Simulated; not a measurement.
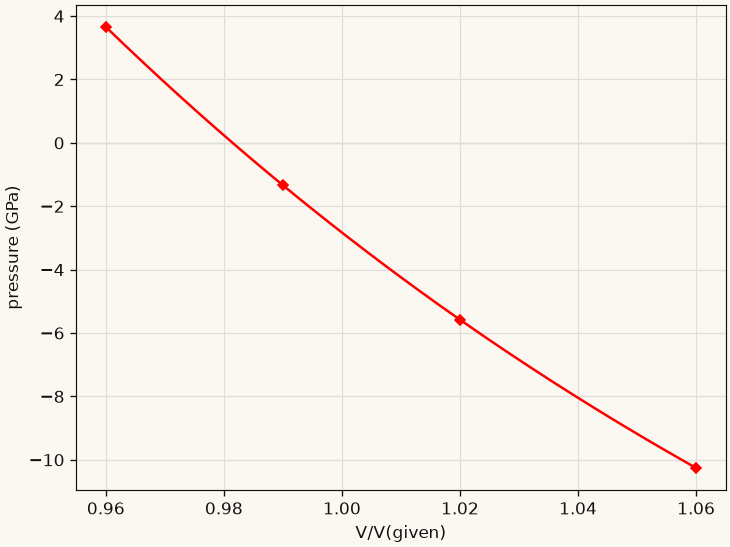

The picture above shows the pressure against V/V(given) for ScCuO₂, space group R-3m (No. 166).

Cell as given: a = 5.991 Å, b = 5.991 Å, c = 5.991 Å, α = 31.13°, β = 31.13°, γ = 31.13°; 4 atoms.

How it was computed, with an electronic-structure code: periodic Kohn-Sham DFT of a crystal at fixed atoms, scaled to the stated factor times the given cell; pressure positive in compression. Level: PBEsol.

- method: all-electron PAW
- relativity: scalar
- k mesh: 12×12×12
- occupations: Fermi–Dirac
- smearing width: 0.05 eV
- nucleus: Gaussian

V(given) is 12.75 Å³/atom.

Q: How does the pressure vary with V/V(given)?

A: It falls from 3.7 GPa at V/V(given) 0.96 to −10.3 GPa at 1.06, and changes sign near 0.98.

Caveats: the atomic fractions, and in a volume scan the shape, are frozen while scaling, which makes layered, chain and framework solids too stiff.

Run times: 4 timed runs behind this (inputs of 4 atoms) took 73 to 82 s of wall time each, on one thread of Arm Neoverse V2. The hosts were shared, and the program was a development build.
